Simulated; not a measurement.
System: a (100) slab cut from Ir (Fm-3m), 6 atoms in the cell. Starting structure of the relaxation:

```xyz
6
Lattice="2.7370 0.0000 0.0000 0.0000 2.7370 0.0000 0.0000 0.0000 24.6766" Properties=species:S:1:pos:R:3 pbc="T T T"
Ir    1.3685    1.3685    7.5000
Ir    0.0000    0.0000    9.4353
Ir    1.3685    1.3685   11.3707
Ir    0.0000    0.0000   13.3060
Ir    1.3685    1.3685   15.2413
Ir    0.0000    0.0000   17.1766
```

Level of theory: DFT PBE, scalar-relativistic, plane waves, PAW, no spin polarisation, 13×13×1 k mesh, 420 eV cutoff, Gaussian smearing of 0.1 eV.

What does the potential across the slab give for the work function?

The work function is 5.55 eV, the same on both faces. The two vacuum levels agree, so the slab has no net dipole along its normal. The outermost atoms are 9.5 Å apart, which leaves 15.2 Å of vacuum in a cell 24.7 Å high.

Spin-orbit coupling is left out, which matters for Ir.

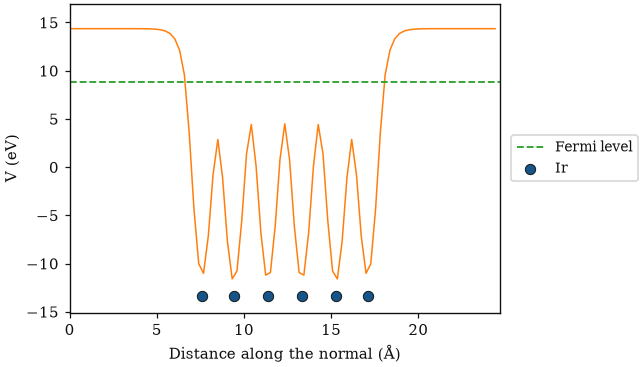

Plane-averaged electrostatic potential energy of an electron across the slab; circles at the bottom mark the heights of the atoms (positions after relaxation).

Timing: the PBE relaxation behind this (6 atoms in its input) needed 2.2 min on one thread of Arm Neoverse V2, with a peak memory of 0.52 GiB. The command was `dft run input.yaml --threads 1 --pin off --max-ram 2560MiB --backend cpu --events-out ev --progress --plain --runs-dir out`. The host was shared, so the time is rough. The program was a development build.
